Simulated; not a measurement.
TiO2: single-point calculation

- system: TiO2 (12 atoms in the cell)
- method: DFT r2SCAN, scalar-relativistic, plane waves, PAW, no spin polarisation

The structure derives from a Materials Project entry. It belongs to a series of runs on one base structure; here: band edges sought over the zone.

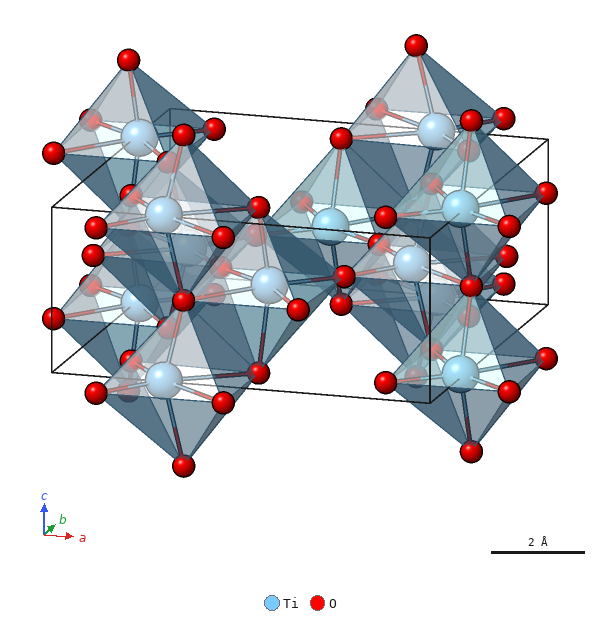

Figure 1. The structure as given in the input (polyhedral view of the cell 2 times as large as that of the calculation, set on its symmetry axes, seen slightly off an axis; polyhedra are completed across the faces of the cell).

**Input file**
```yaml
crystal:
  lattice:
    - [-4.2619246992, 4.2619246992, 1.8432622413]
    - [4.2619246992, -4.2619246992, 1.8432622413]
    - [4.2619246992, 4.2619246992, -1.8432622413]
  atoms:
    - { symbol: Ti, position: [0.2925816266, 0.0107400472, 0.3033216738] }
    - { symbol: Ti, position: [0.0107400472, 0.7074183734, 0.7181584206] }
    - { symbol: Ti, position: [0.9892599528, 0.2925816266, 0.2818415794] }
    - { symbol: Ti, position: [0.7074183734, 0.9892599528, 0.6966783262] }
    - { symbol: O, position: [0.499428441, 0.1511821606, 0.6506106016] }
    - { symbol: O, position: [0.1663083689, 0.8422511856, 0.0085595545] }
    - { symbol: O, position: [0.1511821606, 0.500571559, 0.6517537196] }
    - { symbol: O, position: [0.1577488144, 0.1663083689, 0.3240571833] }
    - { symbol: O, position: [0.8422511856, 0.8336916311, 0.6759428167] }
    - { symbol: O, position: [0.8488178394, 0.499428441, 0.3482462804] }
    - { symbol: O, position: [0.8336916311, 0.1577488144, 0.9914404455] }
    - { symbol: O, position: [0.500571559, 0.8488178394, 0.3493893984] }
basis:
  ecutwfc: 500
kpoints:
  mp_grid: { grid: [8, 8, 8] }
  band_path: { path: [VBM, CBM], npoints: 2 }
hamiltonian:
  xc: r2scan
scf:
  occupations: { method: gaussian, width: 0.02 }
output:
  forces: true
  stress: true
  eigenvalues: true
checkpoint:
  read: start.run
  write: ck
  compress: false
  write_wavefunctions: false
  write_every: 100000
```

Run on 2 threads of Intel Xeon (Granite Rapids), 176 GiB of memory available, shared host.

Command:
```bash
dft run input.yaml --threads 2 --pin off --max-ram 5120MiB --backend cpu --events-out ev --progress --plain --runs-dir out
```

**Output**
```
Engine: dft, x86_64-unknown-linux-gnu
Pseudopotentials: kind: paw
Pseudopotential: Ti, paw, valence charge 12, recommended cutoff 500 eV (meta_gga), Ti.paw
Pseudopotential: O, paw, valence charge 6, recommended cutoff 500 eV (meta_gga), O.paw
Functional definition: r2SCAN
  parameter k0 = 0.174
  parameter k1 = 0.065
  parameter a1 = 4.9479
  exchange = r2scan_x(k0 = k0, k1 = k1, a1 = a1)
  correlation = r2scan_c
Crystal: 12 atoms, lattice volume = 133.924 Å³
Basis set: ecut = 500 eV, 3387 PW (Γ), exchange–correlation on 192×192×192 points (64 copies of the dense FFT grid, shifted against one another)
Bands: 60, of which v1, the nominal top of the filled ones, is band 48 counted from 1 (47 counted from 0)
Symmetry: 8 space group operations
Space group: I4/m (ITA 87), of the structure as read, at distance tolerance 5.1e-5 Å
k-points: 78 of 512
Non-local potential: Ti, projectors of the file, l = 0: 3, l = 1: 2, l = 2: 3, l = 3: 1
Non-local potential: O, projectors of the file, l = 0: 2, l = 1: 2, l = 2: 1
PAW form: soft (Blöchl's): semilocal exchange-correlation on the pseudo side does not see the compensation charge
PAW frozen core: Ti, regenerated for the run's functional (the file was generated under x = pbe(κ = 0.804, μ = 0.2195149727645171), c = pbe(β = 0.06672455060314922))
PAW frozen core: O, regenerated for the run's functional (the file was generated under x = pbe(κ = 0.804, μ = 0.2195149727645171), c = pbe(β = 0.06672455060314922))
PAW one-centre angular grid: Ti, 590 points (default); XC on 160 Gauss nodes
PAW one-centre angular grid: O, 302 points (default); XC on 160 Gauss nodes
Initial density: read from a saved state, or passed on in memory by an earlier SCF of this step, an earlier step, the calling program or the single point that the run made first
Initial wavefunctions: pseudopotential atomic-orbital guess
Functional: x = r2scan, c = r2scan; τ floored in thin density (d = 2e-4 eV/Å³)
iter 1 solved again at ethr=2.74e-8 eV; its pass at ethr=3.10e-3 eV (dr2=2.63e-5 eV) is discarded
SCF iter   1: F=—  HF=-14584.453965 eV  |F-HF|=—  |Δ(HF+E_count)|=         —  Δρ=5.48e-6  dr2=2.49e-8  dr2_τ=2.42e-9  ethr=2.74e-8  ⟨swp⟩=4.1  Hψ=31856  notcnv=0
preconditioner: auto → Resta (q_TF=auto, 2.581 Å⁻¹)  ε∞=6.5  [insulator: Δε(μ)=2.207 eV  Ē_g=10.936 eV  σ=0.020 eV  W_gap=1.00  n_scr=44 (ndim 8)  ℏωp=25.7 eV  f_vac=0.116  D(μ)=0.00/eV (n_scr^D=0)  ε∞_Penn≈6.5]
SCF iter   2: F=-14584.453965 eV  HF=-14584.453965 eV  |F-HF|=8.34e-9  |Δ(HF+E_count)|=   4.39e-8  Δρ=3.47e-6  dr2=1.13e-8  dr2_τ=1.04e-9  ethr=2.60e-11  ⟨swp⟩=7.3  Hψ=17512  notcnv=0
SCF 1 converged in 2 iterations: F = -14584.453965 eV  dr2 = 1.13e-8
  greatest PAW one-centre occupation: 1.000 electrons in one spin orbital (limit 2), on the Ti atom at site 3 (counted from 0), in its partial waves of l = 1
NSCF: frozen V_eff on 36 k-points
NSCF: frozen V_eff on 36 k-points
NSCF: frozen V_eff on 36 k-points
NSCF: frozen V_eff on 12 k-points
NSCF: frozen V_eff on 13 k-points
NSCF: frozen V_eff on 6 k-points
NSCF: frozen V_eff on 6 k-points
NSCF: frozen V_eff on 6 k-points
NSCF: frozen V_eff on 3 k-points
SCF converged after 2 iterations
Free energy (F): -14584.453965 eV
Harris-Foulkes:  -14584.453965 eV  (|F-HF|=8.34e-9)
Internal energy: -14584.453965 eV  (E = F + TS)
E sigma→0 (E₀):  -14584.453965 eV
Fermi energy:    8.409613 eV
--- Per-component energies (eV) ---
  E_band       = -986.617703
  E_kinetic    = 2521.555841
  E_local      = -7798.252004  (includes V_loc(G=0)·N_el)
  E_nonlocal   = 388.144605
  E_hartree    = 3102.516406
  E_xc         = -968.373597
  E_vxc        = -1391.035250  (∫ρ·V_xc dr)
  E_paw        = -5500.256526  (= ΣΔE_a)
  E_vpaw       = -1004.034371  (= ΣTr[D̂ρ^β])
  E_aug_tail   = 0.008746  (compensation charges beyond the density's cutoff)
  E_vtau       = 91.962774  (kinetic-family band-sum trace: ∫τ·v_τ [+ j·A + Jᵃ·Aᵃ] dr)
  E_ewald      = -6328.528081
  E_core_change = -1.269356  (= ΣΔE_core)
  E_smearing   = -0.000000  (= −TS)
  E_closure    = -0.000000  (closes the sum)
  Σ components = -14584.453965   (vs F -14584.453965, Δ=0.00e0)
--- Forces (eV/Å), atoms counted from 1 ---
  atom   1  Ti     0.00017407     0.00164212     0.00000000
  atom   2  Ti    -0.00164212     0.00017407     0.00000000
  atom   3  Ti     0.00164212    -0.00017407     0.00000000
  atom   4  Ti    -0.00017407    -0.00164212     0.00000000
  atom   5  O      0.00019027     0.00047966     0.00000000
  atom   6  O      0.00062062    -0.00108524    -0.00000000
  atom   7  O     -0.00047966     0.00019027     0.00000000
  atom   8  O     -0.00108524    -0.00062062    -0.00000000
  atom   9  O      0.00108524     0.00062062    -0.00000000
  atom  10  O      0.00047966    -0.00019027     0.00000000
  atom  11  O     -0.00062062     0.00108524    -0.00000000
  atom  12  O     -0.00019027    -0.00047966     0.00000000
  max |Σ_I F_I| component: 6.51e-19 eV/Å
--- Stress (GPa, compression-positive) ---
       12.994062       0.000001       0.000000
       -0.000001      12.994062       0.000000
        0.000000       0.000000      15.387529
  P = ⅓ Tr σ = 13.7919 GPa (137.919 kbar)
--- Band table (eV; the first three rows and the last of 78) ---
  k-point 0: bands = ["-51.0029", "-50.9762", "-50.9762", "-50.9540", "-26.4807", "-26.4629", "-26.4283", "-26.4283", "-26.2424", "-26.1978", "-26.1811", "-26.1811", "-26.1677", "-26.1677", "-26.1347", "-26.1246", "-11.9049", "-10.9260", "-10.9260", "-10.6735", "-10.0297", "-9.9586", "-9.6689", "-9.6689", "2.1805", "2.6213", "2.7414", "3.1800", "3.1800", "3.4017", "3.8760", "4.0985", "4.2499", "4.2499", "4.3505", "4.3505", "5.1004", "5.1004", "5.1549", "5.5647", "5.8197", "5.8197", "5.8491", "6.0889", "6.2332", "6.2678", "6.2678", "6.5028", "9.5130", "10.9966", "10.9966", "11.1030", "11.3757", "11.3757", "11.8823", "12.3057", "12.7154", "12.8270", "12.8270", "12.8855"]
  k-point 1: bands = ["-51.0025", "-50.9766", "-50.9758", "-50.9544", "-26.4767", "-26.4590", "-26.4267", "-26.4190", "-26.2432", "-26.2035", "-26.1818", "-26.1803", "-26.1783", "-26.1672", "-26.1388", "-26.1238", "-11.8889", "-10.9289", "-10.9152", "-10.6751", "-10.0393", "-9.9704", "-9.6772", "-9.6638", "2.2000", "2.6203", "2.6939", "3.1506", "3.3038", "3.4037", "3.8251", "3.9327", "4.2874", "4.3316", "4.3576", "4.4826", "5.0705", "5.0940", "5.0957", "5.5951", "5.7268", "5.8566", "5.8588", "6.0979", "6.1743", "6.2230", "6.2790", "6.5612", "9.5746", "10.9586", "10.9952", "11.0270", "11.3758", "11.5254", "11.8503", "12.3798", "12.6464", "12.8071", "12.8463", "12.9178"]
  k-point 2: bands = ["-51.0015", "-50.9776", "-50.9749", "-50.9553", "-26.4715", "-26.4493", "-26.4146", "-26.3930", "-26.2450", "-26.2227", "-26.2078", "-26.1835", "-26.1784", "-26.1658", "-26.1473", "-26.1221", "-11.8487", "-10.9367", "-10.8882", "-10.6791", "-10.0759", "-9.9839", "-9.6980", "-9.6542", "2.2492", "2.6180", "2.6432", "3.0839", "3.4058", "3.5492", "3.7183", "3.7974", "4.2883", "4.3627", "4.3763", "4.7704", "4.9861", "5.0035", "5.0804", "5.5175", "5.6561", "5.8873", "5.9086", "6.0251", "6.1158", "6.2211", "6.2915", "6.5998", "9.7475", "10.8384", "10.8576", "11.1114", "11.4189", "11.7711", "11.7715", "12.5130", "12.5362", "12.7863", "12.8690", "12.9547"]
  k-point 77: bands = ["-50.9969", "-50.9763", "-50.9763", "-50.9598", "-26.3825", "-26.3578", "-26.3578", "-26.3379", "-26.3015", "-26.2525", "-26.2502", "-26.2479", "-26.2479", "-26.1806", "-26.1806", "-26.1151", "-11.6755", "-10.8627", "-10.8627", "-10.6997", "-10.1053", "-10.1053", "-9.8597", "-9.6203", "2.4423", "2.6075", "2.7334", "2.9763", "2.9763", "3.6942", "4.0085", "4.2792", "4.2792", "4.3506", "4.6411", "4.6411", "4.7166", "5.0666", "5.0666", "5.1307", "5.4835", "5.5078", "5.9631", "5.9631", "6.0421", "6.0421", "6.1019", "7.3062", "10.8075", "10.8075", "10.9350", "11.0707", "11.1795", "11.8093", "11.8093", "11.9215", "12.7559", "12.7559", "12.7685", "13.1208"]
```

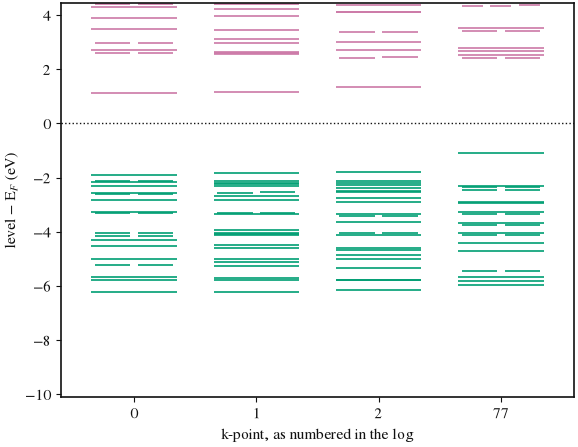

Figure 2. Kohn–Sham levels near the Fermi level (dotted) at the few k-points that the log prints; levels within 0.02 eV of each other stand side by side. Among these points the highest filled and lowest empty levels are 2.21 eV apart, which is the gap on the mesh.

**Results in brief**

- outcome: converged
- space group (tolerance 0.01 Å): I4/m (87)
- electrons treated: 96
- free energy: −14584.4540 eV
- Fermi energy: 8.410 eV
- gap on the k-point mesh: 2.21 eV
- gap on the band path: 2.21 eV
- pressure: 13.79 GPa
- largest force (length of the vector): 0.002 eV/Å
- wall time: 35 s (CPU time 66 s)
- peak memory: 1.2 GiB

**Remarks**

The cell is under a pressure of 13.8 GPa at this level, so it is not at its volume of zero pressure.
